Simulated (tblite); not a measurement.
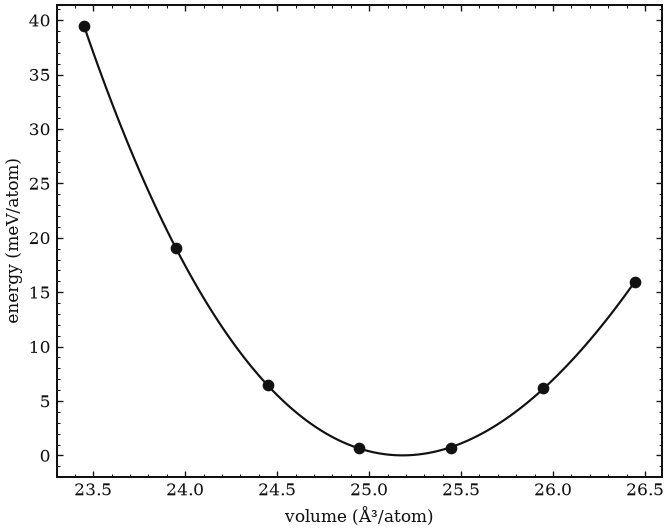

The figure shows the energy against volume for Bi₂Pd, space group C2/m (No. 12).

The given structure:
```cif
data_structure
_symmetry_space_group_name_H-M 'P 1'
_symmetry_Int_Tables_number 1
_cell_length_a 6.7151
_cell_length_b 6.7151
_cell_length_c 5.6650
_cell_angle_alpha 101.924
_cell_angle_beta 101.924
_cell_angle_gamma 36.897
_cell_volume 149.68
loop_
_atom_site_label
_atom_site_type_symbol
_atom_site_fract_x
_atom_site_fract_y
_atom_site_fract_z
_atom_site_occupancy
Bi1 Bi 0.42400 0.42400 0.20400 1
Bi2 Bi 0.57600 0.57600 0.79600 1
Bi3 Bi 0.84400 0.84400 0.67900 1
Bi4 Bi 0.15600 0.15600 0.32100 1
Pd1 Pd 0.77400 0.77400 0.18000 1
Pd2 Pd 0.22600 0.22600 0.82000 1
```

Computed with tblite 0.8.0: tight-binding or semiempirical theory, no spin polarisation; energies at scaled volumes of the given cell, shape and fractions fixed, counted from the fit's minimum, third-order Birch-Murnaghan fit. Level: GFN2-xTB.

```tsv
setting	value
k mesh	1×1×1
occupations	Fermi–Dirac
smearing width	0.05 eV
potentials	the method's own minimal valence basis
program settings	supercell 2,2,2
```

This calculation gives: equilibrium volume 25.18 Å³/atom and bulk modulus 90.3 GPa.

Now the level changes from GFN2-xTB to GFN1-xTB. How do these quantities change?

The equilibrium volume falls from 25.18 to 23.76 Å³/atom (−5.6 %) and the bulk modulus rises from 90.3 to 106.6 GPa (+18 %).

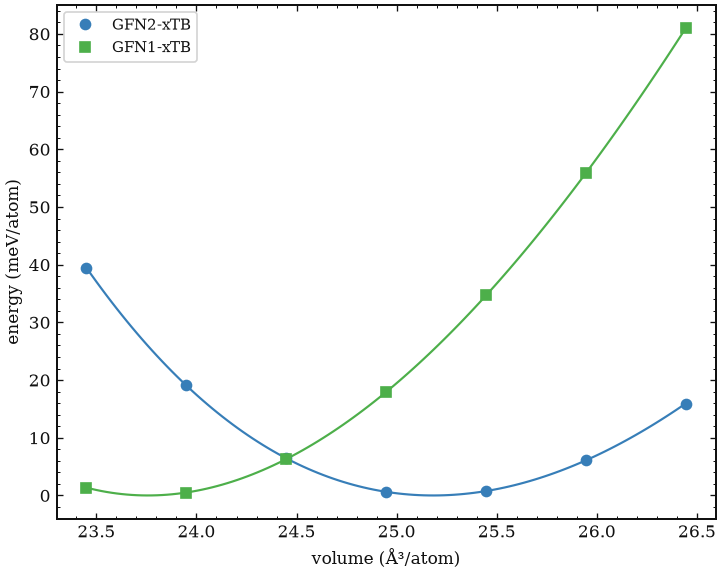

The two results together.

For GFN2-xTB, limits of the calculation: gamma point supercell; periodic multipoles; spin-orbit coupling left out, heavy elements; the atomic fractions, and in a volume scan the shape, are frozen while scaling, which makes layered, chain and framework solids too stiff.

For GFN1-xTB, limits of the calculation: gamma point supercell; spin-orbit coupling left out, heavy elements; the atomic fractions, and in a volume scan the shape, are frozen while scaling, which makes layered, chain and framework solids too stiff.

V0 and the bulk modulus come from third-order Birch–Murnaghan fits.

Cost: 16 timed runs behind this took 0.86 to 17 s of wall time each (median 2.4 s), on one thread of Arm Neoverse V2. The hosts were shared with other jobs.
